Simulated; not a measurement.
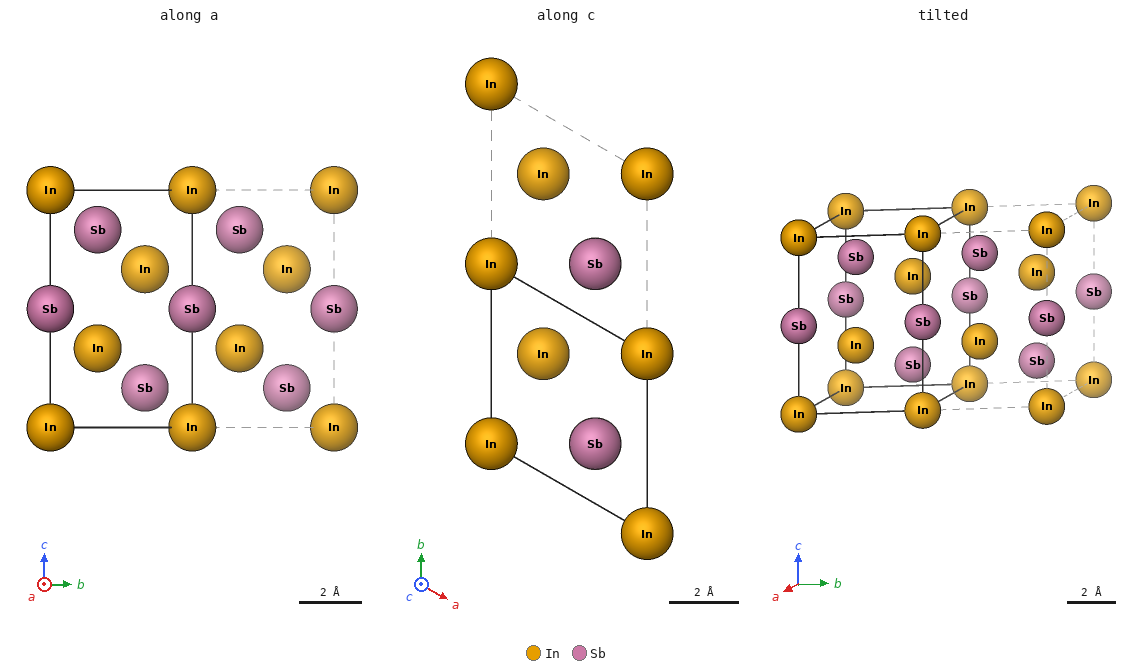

The structure above is drawn in spheres-only style and viewed along the a axis, along the c axis and slightly off an axis. The picture spans 1×2×1 cells, one conventional unit cell being drawn with solid lines. Cell: a = 5.287 Å, b = 5.287 Å, c = 7.663 Å, α = 90.00°, β = 90.00°, γ = 120.00°.

- The structure is one of InSb.
- The structure has R-3m (No. 166) symmetry and a rhombohedral (trigonal R) lattice.
- Counting shared atoms by their share gives 3 In, 3 Sb, or 6 atoms.
- Each In atom has six Sb at about 3.3 Å around it. The neighbours of Sb are six In at about 3.3 Å.

Origin of the cell: a structure listed in the Materials Project. The cell was then strained or its atoms displaced on purpose. It was run through an electronic-structure code as a DFT input.

Cost: the PBE single point behind this (2 atoms in its input) took 12 s (wall time) on one thread (processor not recorded). The program was a development build.
